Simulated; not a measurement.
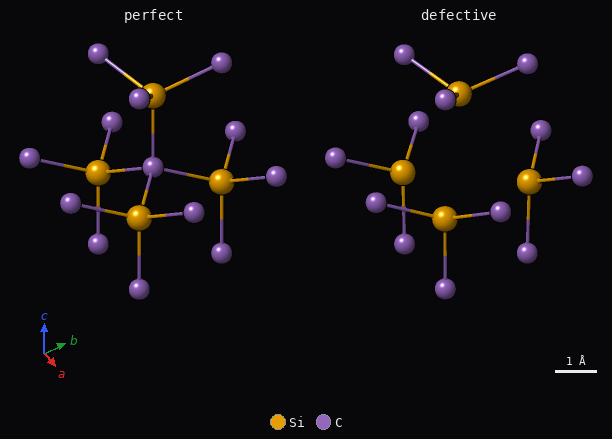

Left: perfect SiC. Right: the same region with one point defect, after relaxing the atoms in a supercell of 32 sites. The picture is a ball-and-stick view of the atoms within 3.3 Å of one point, seen from a free direction.

Theory: DFT PBE, scalar-relativistic, plane waves, PAW. Set-up: plane-wave cutoff 420 eV; k-point mesh 2 × 2 × 2; occupations gaussian; smearing width 0.01 eV; collinear spin. The cell is small and the k-mesh coarse, so the numbers are rough. A uniform background neutralises the charged cell. The axes drawn are those of the host's conventional cell.

**Which defect is it?**

A carbon atom is taken out (a vacancy).

The charge state of the cell is +1.

**What does the relaxation do around it?**

Around the empty C site the host had 4 Si at 1.89 to 1.90 Å; after relaxation the nearest atoms are 4 Si at 1.94 to 1.95 Å. Of the host's atoms, a silicon atom moves furthest from its site, by 0.05 Å.

Wall time of the runs, where recorded: PBE single point (32 atoms), 1.5 s on 4 threads of Intel Xeon at 2.6 GHz (Ice Lake); PBE relaxation (31 atoms), 20 s on 4 threads of AMD EPYC 7B13 (Zen 3). This isn't a like-for-like benchmark. The machines were shared, and the program was a development build.
